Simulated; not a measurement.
Start from this file.

```cif
data_structure
_symmetry_space_group_name_H-M 'P 1'
_symmetry_Int_Tables_number 1
_cell_length_a 3.2822
_cell_length_b 3.3316
_cell_length_c 32.6832
_cell_angle_alpha 90.000
_cell_angle_beta 90.000
_cell_angle_gamma 119.511
_cell_volume 311.02
loop_
_atom_site_label
_atom_site_type_symbol
_atom_site_fract_x
_atom_site_fract_y
_atom_site_fract_z
_atom_site_occupancy
Se1 Se 0.33291 0.66582 0.44911 1
Mo1 Mo 0.00085 0.00170 0.50000 1
Se2 Se 0.33291 0.66582 0.55089 1
```

**What crystal do these data define?**

The material is MoSe2. It has 3 atoms to the cell (1 Mo, 2 Se). Se is linked to three Mo in a trigonal pyramidal arrangement at 2.53 to 2.54 Å. The coordination shell of Mo holds six Se in a trigonal prismatic arrangement at 2.53 to 2.54 Å. Some metal-metal contacts may not be counted. The contacts within bonding distance build MoSe2 layers parallel to (001).

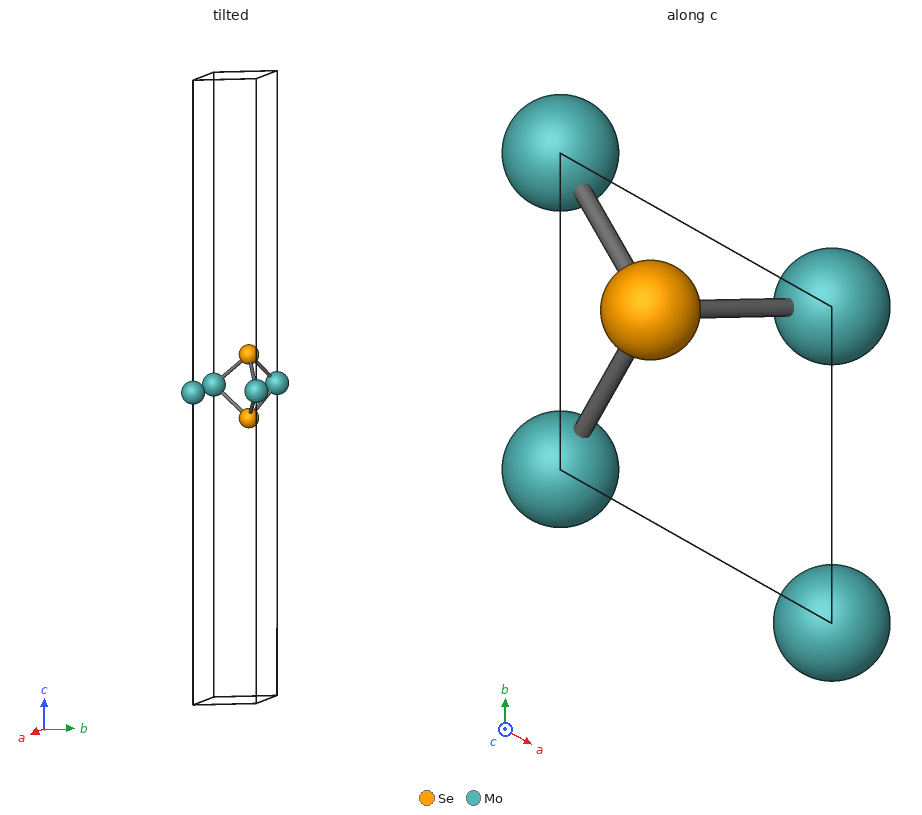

The image is a ball-and-stick drawing of a crystal, viewed slightly off an axis and along the c axis. The lines enclose the simulation cell; boundary atoms appear with their images.

The model was built from a structure based on an entry of the Crystallography Open Database, from which a slab or single sheet was cut. The cell was then strained or its atoms displaced on purpose. The atoms were relaxed in a fixed cell with DFT PBE+D3(BJ), scalar-relativistic, plane waves, PAW.

The PBE+D3(BJ) relaxation behind this (3 atoms in its input) needed 9.1 s (wall time) on 4 threads of AMD EPYC 9R45 (Zen 5), with a peak memory of 0.85 GiB. The command was `dft run input.yaml --threads 4 --pin off --max-ram 10240MiB --backend cpu --events-out ev --progress --plain --runs-dir out`. The host was shared, so the time is rough. The program was a development build.
